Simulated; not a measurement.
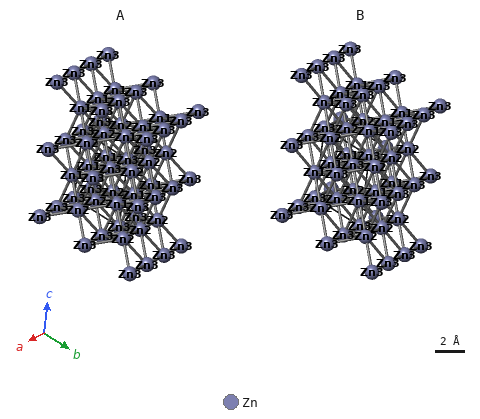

Two geometries of a crystal of Zn (set up in Fm-3m), drawn at one scale. One is the start of a relaxation, the other its converged end. The picture is a ball-and-stick view of the cell of the calculation, repeated 3 × 2 × 2 with one cell outlined, seen slightly off an axis.

All numbers below come from DFT PBE, scalar-relativistic, plane waves, PAW. Set-up: plane-wave cutoff 420 eV; k-point mesh 12 × 12 × 12; occupations gaussian; smearing width 0.1 eV; no spin polarisation; cell and atoms relaxed; force threshold 0.015 eV/Å; at most 60 steps.

Which one is relaxed?

Answer. Structure B is the relaxed one. Case: 3 of 3 Ba sites taken by Zn, cell and atoms relaxed. After 10 accepted moves (12 points after the start) the energy has fallen by 5.7 meV per atom. All forces vanish by symmetry, so only the cell relaxes. The pressure goes from 0.00 to −0.02 GPa. At 2 points the geometry stayed and the basis and grid were re-selected for the new cell (energy shift of 0.3 meV per atom at most each time). The atoms keep their places relative to the cell (all moves are under 0.005 Å). The volume changes by +0.6 %, with a 2.778 → 2.640 Å (−5.0 %), b 3.928 → 3.917 Å (−0.3 %), c 4.811 → 5.014 Å (+4.2 %), α 114.1° → 113.0°, β 106.8° → 105.3°. Some distances before and after: Zn1–Zn2 2.778 → 2.948 Å, Zn1–Zn1 2.778 → 2.640 Å, Zn1–Zn2 (another image) 2.778 → 2.784 Å. The space group (tolerance 0.01 Å) goes from Fm-3m (No. 225) to Immm (No. 71).

Cost: the PBE cell relaxation behind this (3 atoms in its input) needed 98 s on one thread of Intel Xeon 6975P-C (Granite Rapids), with a peak memory of 0.54 GiB. Command: `dft run input.yaml --threads 1 --pin off --max-ram 2560MiB --backend cpu --events-out ev --progress --plain --runs-dir out`. The host was shared, and the program was a development build.
